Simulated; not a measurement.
Single-point calculation of Ge (part 3 of 3)

Ge (defect cell, 53 atoms in the cell); DFT PBE, scalar-relativistic, plane waves, PAW, spin-polarised; cutoff 420 eV, 1×1×1 k-mesh, Gaussian smearing of 0.05 eV, collinear spins. The structure derives from an entry of the Crystallography Open Database.

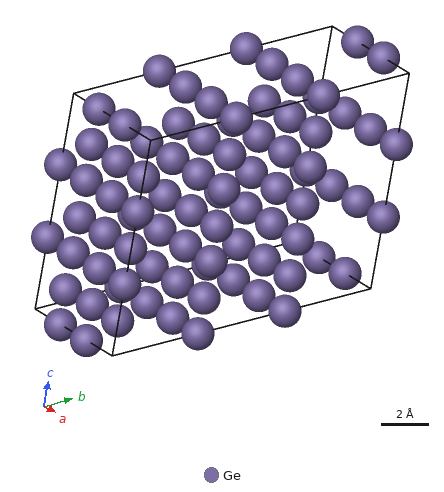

The input geometry (spheres-only view of the cell of the calculation, seen slightly off an axis). An atom can appear more than once, as a periodic image.

**Output, continued**
```
  k-point 0 ↓: bands = ["-16.4915", "-16.4908", "-16.4901", "-16.4863", "-16.4848", "-16.4817", "-16.4802", "-16.4786", "-16.4745", "-16.4741", ... 236 levels left out ..., "-15.9312", "-15.9251", "-15.9249", "-15.9247", "-15.9202", "-15.9198", "-15.9194", "-15.9179", "-15.9178", "-15.9169", "-15.9064", "-15.8900", "-15.8888", "-15.8880", "-15.8871", "-15.8861", "-15.8726", "-15.8708", "-15.8690", "-4.2869", "-3.1125", "-3.0721", "-3.0718", "-3.0711", "-3.0279", "-3.0240", "-3.0203", "-2.8212", "-2.5422",
      "-2.5384", "-2.5346", "-2.5303", "-2.5299", "-2.2052", "-1.3408", "-1.3403", "-1.3395", "-1.3351", "-1.3349", "-1.3348", "-1.3281", "-1.3262", "-1.3253", "-1.3189", "-1.3139", "-0.4028", "0.5748", "0.5750", "0.6134", "0.6141", "0.6148", "0.6221", "0.6260", "0.6299", "0.7121", "0.7128", "0.7147", "1.5561", "2.2266", "2.2267", "2.2962", "2.2967", "2.2973", "2.3211", "2.3384", "2.3388", "2.3388", "2.3835", "2.4915",
      "2.4923", "2.4937", "3.9303", "3.9781", "3.9787", "3.9799", "3.9921", "3.9921", "3.9948", "4.0000", "4.0005", "4.2427", "4.2449", "4.2475", "5.8043", "5.8062", "5.8080", "5.8333", "5.8339", "5.8347", "5.8386", "5.8440", "5.8442", "5.8454", "5.9436", "5.9439", "5.9443", "6.0929", "6.0955", "6.0990", "6.1328", "6.1417", "6.1436", "6.1494", "6.1524", "6.1543", "6.5606", "6.5615", "6.5620", "7.2481",
      "7.2500", "7.2521", "7.2626", "7.2641", "7.2669", "7.2686", "7.2696", "7.2855", "7.2864", "7.2930", "7.2975", "7.3010", "8.0791", "8.0823", "8.0851", "8.5653", "8.7655", "8.7732", "8.7800", "8.8403", "8.8414", "8.8428", "8.8454", "9.0003", "9.0035", "9.0089", "9.0695", "9.1106", "9.1111", "9.2907", "9.2942", "9.2983", "9.5136", "9.8609", "9.8685", "9.8722", "9.8753", "9.8759", "9.8805", "9.9313",
      "9.9347", "10.0564", "10.0605", "10.0635", "10.2652", "10.4563", "10.4565", "10.5204", "10.5292", "10.5366", "11.1181", "11.1204", "11.1215", "12.1369", "12.1643", "12.1651", "12.1693", "12.1731", "12.1755", "12.1978", "12.2014", "12.2036", "12.2083", "12.2119", "12.2138", "12.3064", "12.3076", "12.6767", "12.6888", "12.6936", "14.1765", "14.1814", "14.1848", "14.2114", "14.2134", "14.2162", "14.2293", "14.2305", "14.3367", "14.3403",
      "14.3450", "14.4332", "14.7788", "14.7793", "14.7814", "14.8309", "14.8324", "14.8325", "14.8437", "14.8492", "14.8518"]
--- Löwdin populations: 53 sites ---
  site symbol       q [e]    m [muB]
     0     Ge     13.9852     0.0000
     1     Ge     13.9852     0.0000
     2     Ge     13.9852    -0.0000
     3     Ge     13.9892    -0.0000
     4     Ge     13.9852    -0.0000
     5     Ge     13.9848    -0.0000
     6     Ge     13.9851    -0.0000
     7     Ge     13.9608     0.0000
     8     Ge     13.9851     0.0000
     9     Ge     13.9892    -0.0000
    10     Ge     13.9852    -0.0000
    11     Ge     13.9891    -0.0000
    12     Ge     13.9891    -0.0000
    13     Ge     13.9875    -0.0000
    14     Ge     13.9850    -0.0000
    15     Ge     13.9883    -0.0000
    16     Ge     13.9883    -0.0000
    17     Ge     13.9852    -0.0000
    18     Ge     13.9849    -0.0000
    19     Ge     13.9606     0.0000
    20     Ge     13.9849    -0.0000
    21     Ge     13.9881    -0.0000
    22     Ge     13.9881    -0.0000
    23     Ge     13.9614     0.0000
    24     Ge     13.9890    -0.0000
    25     Ge     13.9614     0.0000
    26     Ge     13.9931     0.0000
    27     Ge     13.9403    -0.0000
    28     Ge     13.9929     0.0000
    29     Ge     13.9405    -0.0000
    30     Ge     13.9402    -0.0000
    31     Ge     13.9906    -0.0000
    32     Ge     13.9884     0.0000
    33     Ge     13.9897    -0.0000
    34     Ge     13.9896    -0.0000
    35     Ge     13.9402    -0.0000
    36     Ge     13.9405    -0.0000
    37     Ge     13.9906    -0.0000
    38     Ge     13.9404    -0.0000
    39     Ge     13.9850    -0.0000
    40     Ge     13.9850    -0.0000
    41     Ge     13.9900    -0.0000
    42     Ge     13.9853    -0.0000
    43     Ge     13.9900    -0.0000
    44     Ge     13.9894     0.0000
    45     Ge     13.9898    -0.0000
    46     Ge     13.9898    -0.0000
    47     Ge     13.9902    -0.0000
    48     Ge     13.9852    -0.0000
    49     Ge     13.9902    -0.0000
    50     Ge     13.9892    -0.0000
    51     Ge     13.9892    -0.0000
    52     Ge     14.0082    -0.0000
  spilling = 0.001368 (of n_electrons = 742.000000)
--- Bader charges: 53 sites ---
  site symbol  charge [e]  shift [e]    m [muB]
     0     Ge     -0.0278     0.0001     0.0000
     1     Ge     -0.0277     0.0001     0.0000
     2     Ge     -0.0285     0.0001     0.0000
     3     Ge     -0.0039     0.0001     0.0000
     4     Ge     -0.0287     0.0001     0.0000
     5     Ge     -0.0275     0.0001     0.0000
     6     Ge     -0.0279     0.0001     0.0000
     7     Ge      0.0250     0.0001     0.0000
     8     Ge     -0.0284     0.0001     0.0000
     9     Ge     -0.0040     0.0001     0.0000
    10     Ge     -0.0282     0.0001     0.0000
    11     Ge     -0.0035     0.0001     0.0000
    12     Ge     -0.0035     0.0001     0.0000
    13     Ge      0.0065     0.0001     0.0000
    14     Ge     -0.0284     0.0001     0.0000
    15     Ge      0.0057     0.0001     0.0000
    16     Ge      0.0057     0.0001     0.0000
    17     Ge     -0.0279     0.0001     0.0000
    18     Ge     -0.0275     0.0001     0.0000
    19     Ge      0.0251     0.0001     0.0000
    20     Ge     -0.0286     0.0001     0.0000
    21     Ge      0.0059     0.0001     0.0000
    22     Ge      0.0059     0.0001     0.0000
    23     Ge      0.0243     0.0001     0.0000
    24     Ge      0.0050     0.0001     0.0000
    25     Ge      0.0243     0.0001     0.0000
    26     Ge      0.0369     0.0001     0.0000
    27     Ge      0.0320     0.0001     0.0000
    28     Ge      0.0364     0.0001     0.0000
    29     Ge      0.0313     0.0001     0.0000
    30     Ge      0.0314     0.0001     0.0000
    31     Ge     -0.0097     0.0000     0.0000
    32     Ge      0.0248     0.0000     0.0000
    33     Ge     -0.0076     0.0000     0.0000
    34     Ge     -0.0075     0.0000     0.0000
    35     Ge      0.0316     0.0001     0.0000
    36     Ge      0.0314     0.0001     0.0000
    37     Ge     -0.0097     0.0000     0.0000
    38     Ge      0.0308     0.0001     0.0000
    39     Ge      0.0063     0.0000     0.0000
    40     Ge      0.0063     0.0000     0.0000
    41     Ge     -0.0080     0.0000     0.0000
    42     Ge      0.0070     0.0000     0.0000
    43     Ge     -0.0080     0.0000     0.0000
    44     Ge      0.0276     0.0000     0.0000
    45     Ge     -0.0081     0.0000     0.0000
    46     Ge     -0.0080     0.0000     0.0000
    47     Ge     -0.0085     0.0000     0.0000
    48     Ge      0.0068     0.0000     0.0000
    49     Ge     -0.0084     0.0000     0.0000
    50     Ge     -0.0063     0.0000     0.0000
    51     Ge     -0.0064     0.0000     0.0000
    52     Ge     -0.0257     0.0001     0.0000
  estimated error of the sums over rays = 4.3e-4 e
```

**Key numbers**

| quantity | value |
| --- | --- |
| outcome | converged |
| electrons treated | 742 |
| free energy | −227612.9216 eV |
| Fermi energy | 8.662 eV |
| gap on the k-point mesh | 0.20 eV |
| net moment of the cell | 0.00 μB |
| integrated absolute moment | 0.00 μB |
| largest force (length of the vector) | 0.026 eV/Å |
| hardware | 8 threads of AMD EPYC (Zen 3), 32 GiB of memory available, shared host |
| wall time | 2 min (CPU time 15 min) |
| peak memory | 3.2 GiB |

**Notes**

The program warns: some starting moments were not kept. So coarse a mesh can miss the band edges, so the true gap of this method can be much smaller, or zero. The k-point mesh is coarse for a cell of this size, so the results may not be converged.
